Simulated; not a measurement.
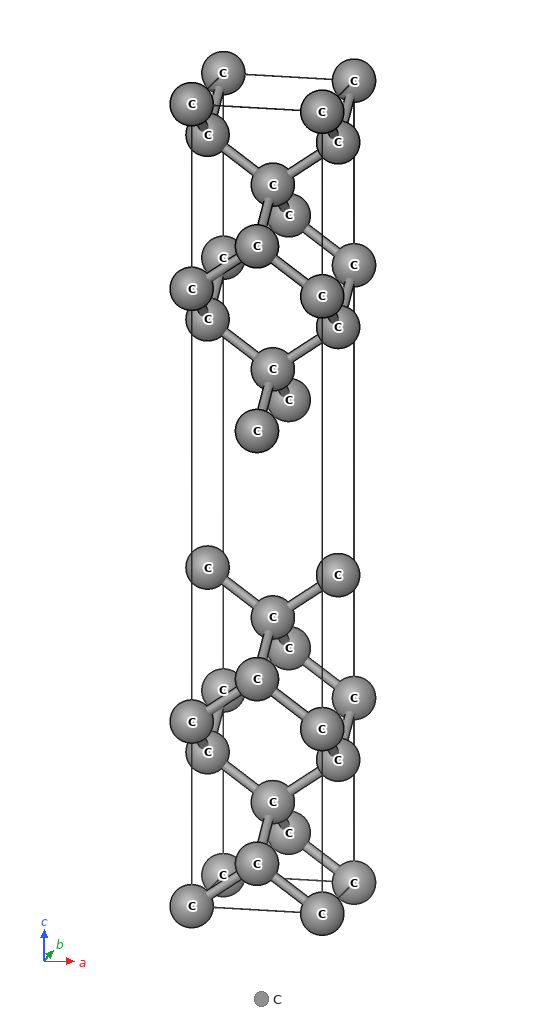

View slightly off an axis, drawn as a ball-and-stick model. One conventional unit cell is framed, with atoms on its boundary repeated.

Size of the cell: a = 2.51 Å, b = 2.51 Å, c = 15.44 Å, α = 90.00°, β = 90.00°, γ = 90.00°.

Sticks mark C–C up to 1.76 Å (cut-off distances).

The composition is C.

**Give the space group.**

P-4m2 (No. 115).

**How is the structure connected?**

The contacts within bonding distance build C layers parallel to (001).

Provenance: a structure based on an entry of the Crystallography Open Database, from which, or from its relaxed cell, a slab was cut. Earlier steps of the study, as a rule a relaxation of our own, may have changed the cell and positions, so they can lie some per cent off the listed ones. The program was used for an electronic-structure calculation on it.

At this level of theory the run's own cell isn't at rest (forces up to 2.5 eV/Å), so its distances can differ from those at equilibrium, the more so the softer the solid.

Timing: the PBEsol single point behind this (15 atoms in its input) needed 4.6 s of wall time on 2 threads of Intel Xeon 6975P-C (Granite Rapids), with a peak memory of 0.43 GiB. The host was shared with other jobs. The program was a development build.
